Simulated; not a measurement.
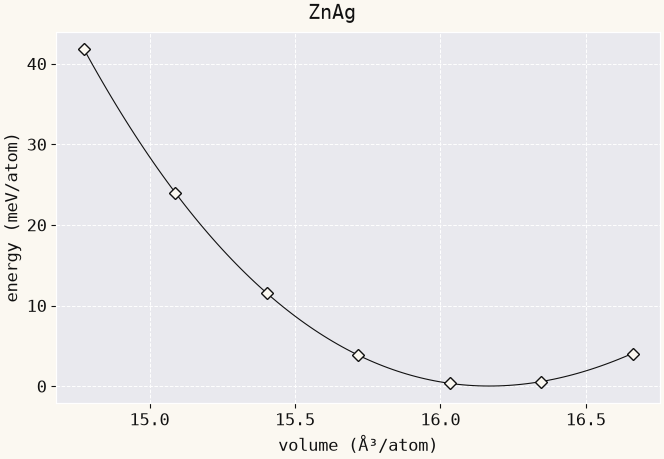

The picture above shows the energy against volume for ZnAg, space group Pm-3m (No. 221).

The given structure:
```yaml
crystal:
  lattice:
    - [3.15600, 0.00000, 0.00000]
    - [0.00000, 3.15600, 0.00000]
    - [0.00000, 0.00000, 3.15600]
  atoms:
    - { symbol: Ag, position: [0.00000, 0.00000, 0.00000] }
    - { symbol: Zn, position: [0.50000, 0.50000, 0.50000] }
```

Computed with an electronic-structure code: plane-wave DFT, no spin polarisation; energies at scaled volumes of the given cell, shape and fractions fixed, counted from the fit's minimum, third-order Birch-Murnaghan fit. Level: PBE.

```csv
setting,value
k mesh,8×8×8
occupations,Fermi–Dirac
smearing width,0.05 eV
potentials,built-in PAW
wave cutoff,420 eV
density cutoff,1680 eV
```

This calculation gives: equilibrium volume 16.17 Å³/atom and bulk modulus 92.1 GPa.

Now Ag is replaced by Ba on all its sites, which gives BaZn in the same structure. The second calculation uses k mesh 7×7×7. How do these quantities change?

The equilibrium volume rises from 16.17 to 34.55 Å³/atom (+114 %) and the bulk modulus falls from 92.1 to 21.0 GPa (−77 %).

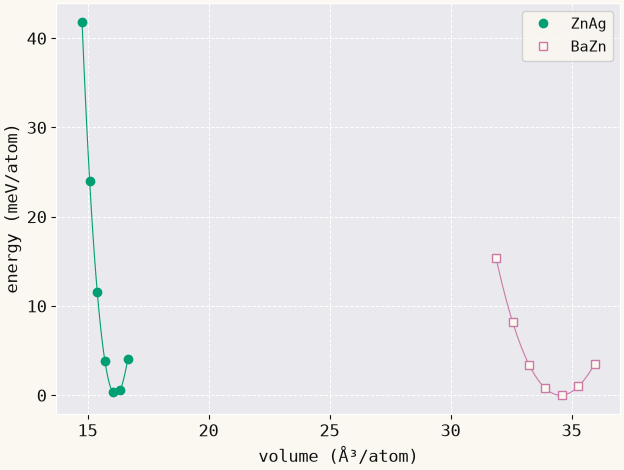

The two results together.

V0 and the bulk modulus come from third-order Birch–Murnaghan fits.

Of two timed runs behind this (PBE equation of state; inputs of 2 atoms), the shorter took 6.1 s of wall time and the longer 6.9 s, on 2 threads of Arm Neoverse V1 or Arm Neoverse V2. The hosts were shared with other jobs. The program was a development build.
